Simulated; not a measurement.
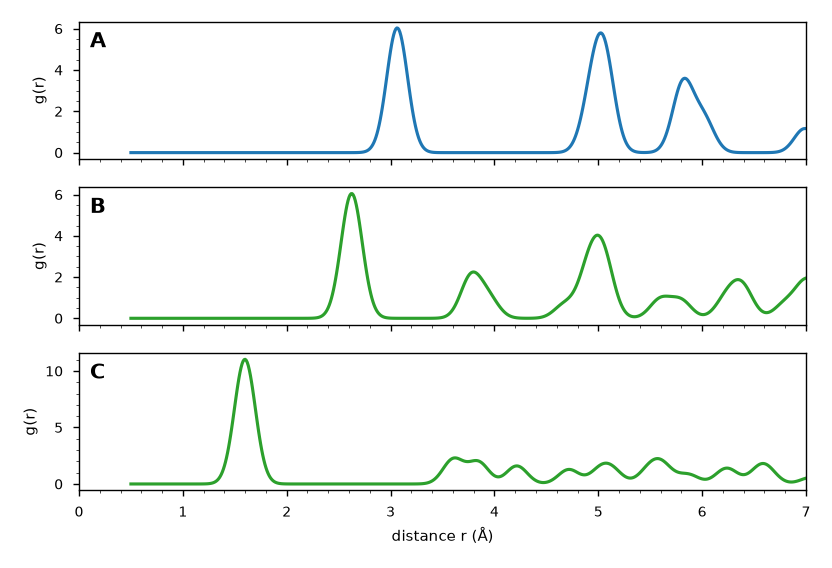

Element-resolved g(r), computed from the atomic positions of SiO2, each distance broadened by a Gaussian of σ = 0.10 Å. Basis of the simulation: the geometry relaxed with DFT, r2SCAN, plane waves, PAW.

Space group I-42d (No. 122). a = 4.944 Å, b = 4.944 Å, c = 7.316 Å, α = 90.00°, β = 90.00°, γ = 90.00°
```csv
atom,site,symmetry,x,y,z
Si,4a,-4..,0.0000,0.0000,0.0000
O,8d,.2.,0.2500,0.5984,0.3750
```

Assign each lettered curve to its atom pair.

Answer. panel A is Si–Si (first distance 3.07 Å); panel B is O–O (first distance 2.62 Å); panel C is Si–O (first distance 1.61 Å).

Give the first two coordination shells of each pair (distances closer than 0.12 Å counted as one shell; neighbours averaged over all atoms of the first element).

Answer.
```csv
pair,first shell (Å),neighbours in it,second shell (Å),neighbours in the second
Si–Si,3.07,4 Si per Si,4.94–5.06,12
O–O,2.62–2.66,6 O per O,3.78,4
Si–O,1.61,4 O per Si,3.61,4
```

Run time: the r2SCAN relaxation behind this (6 atoms in its input) took 34 s of wall time on 2 threads of AMD EPYC 7R13 (Zen 3), with a peak memory of 0.75 GiB. The host was shared with other jobs. The program was a development build.
